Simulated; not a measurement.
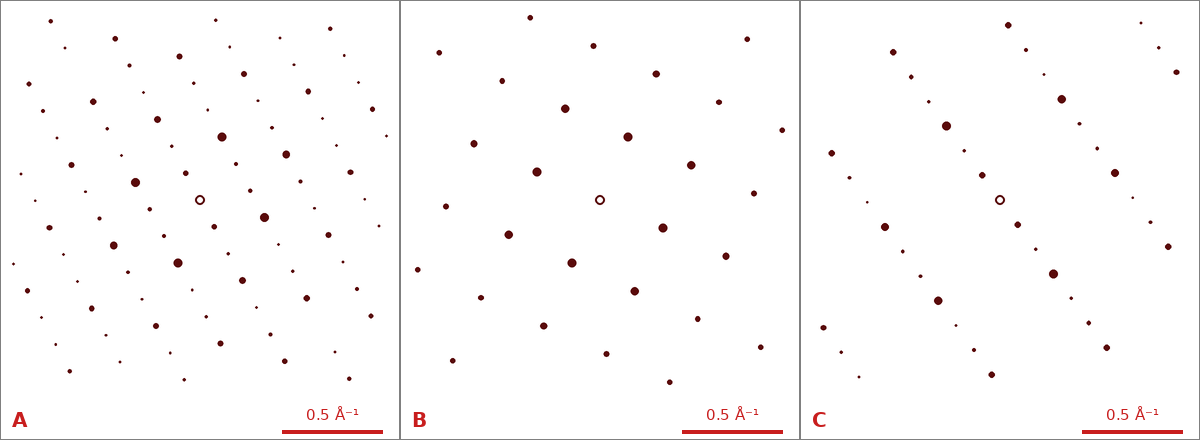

Computed electron diffraction patterns, 200 kV, single scattering only, B = 0.5 Å².

All three come from Th₂TeN₂, space group I4/mmm (No. 139), a = 4.103 Å, c = 13.173 Å. Structure: coordinates from a relaxation with DFT, PAW plane waves, r2scan.

| atom | site | symmetry | x | y | z |
| --- | --- | --- | --- | --- | --- |
| Th | 4e | 4mm | 0.0000 | 0.0000 | 0.3364 |
| Te | 2a | 4/mmm | 0.0000 | 0.0000 | 0.0000 |
| N | 4d | -4m2 | 0.5000 | 0.0000 | 0.2500 |

**Assign the zone axes [001], [100], [210] to A, B and C.**

A is [100]: centred rectangular net of 0 0 2 at d = 6.59 Å and 0 1 1 at d = 3.92 Å, at 72.7°. B is [001]: square net of 1 -1 0 at d = 2.90 Å and 1 1 0 at d = 2.90 Å, at 90.0°. C is [210]: centred rectangular net of 0 0 2 at d = 6.59 Å and 1 -2 1 (weak) at d = 1.82 Å, at 82.1°.

A run of the calculation behind this (5 atoms in its input) took 84 s (wall time) on 2 threads of Arm Neoverse V1, with a peak memory of 0.69 GiB. The host was shared, and the program was a development build.
